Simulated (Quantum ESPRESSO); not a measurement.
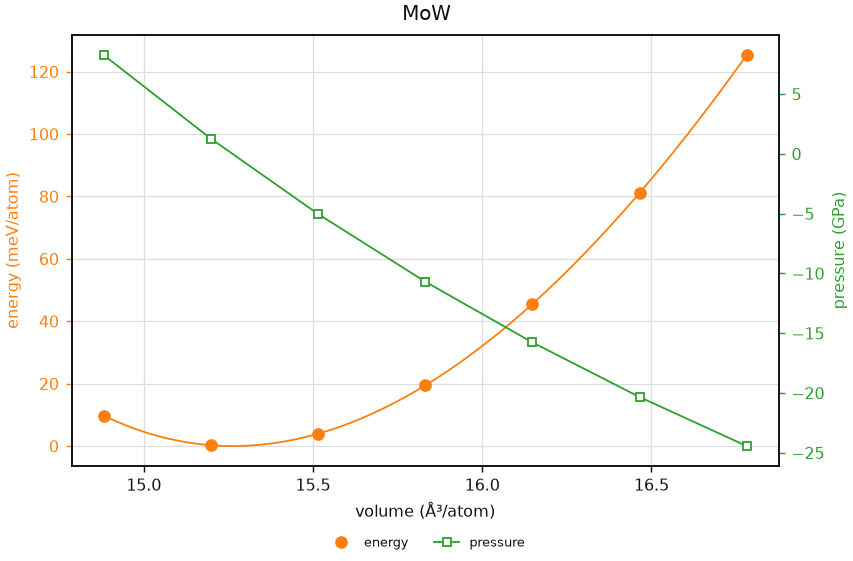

Plotted: energy and pressure against volume for MoW, space group Cmmm (No. 65).

Cell as given: a = 2.736 Å, b = 2.736 Å, c = 4.487 Å, α = 90.00°, β = 90.00°, γ = 109.49°; 2 atoms.

Method: plane-wave DFT, no spin polarisation; energies at scaled volumes of the given cell, shape and fractions fixed, counted from the fit's minimum, third-order Birch-Murnaghan fit (Quantum ESPRESSO 7.5). Level: LDA.

k mesh 10×10×6; occupations Fermi–Dirac; smearing width 0.05 eV; potentials GBRV 1.5 LDA; wave cutoff 761.9 eV; density cutoff 6095 eV.

Give the values behind the plot as a table.

```tsv
volume (Å³/atom)	energy (meV/atom)	pressure (GPa)
14.88	10	8.26
15.20	0	1.27
15.51	4	-5.03
15.83	19	-10.69
16.15	46	-15.77
16.46	81	-20.34
16.78	125	-24.44
```

Caveats: the atomic fractions, and in a volume scan the shape, are frozen while scaling, which makes layered, chain and framework solids too stiff.

Run time: the LDA equation of state behind this (2 atoms in its input) took 5.3 min of wall time on 2 MPI ranks of Intel Xeon Platinum 8259CL (Skylake/Cascade Lake). Command: `OMP_NUM_THREADS=1 mpirun -n 2 pw.x -nk 2 -in pw.in > pw.out`. The host was shared, so the time is rough.
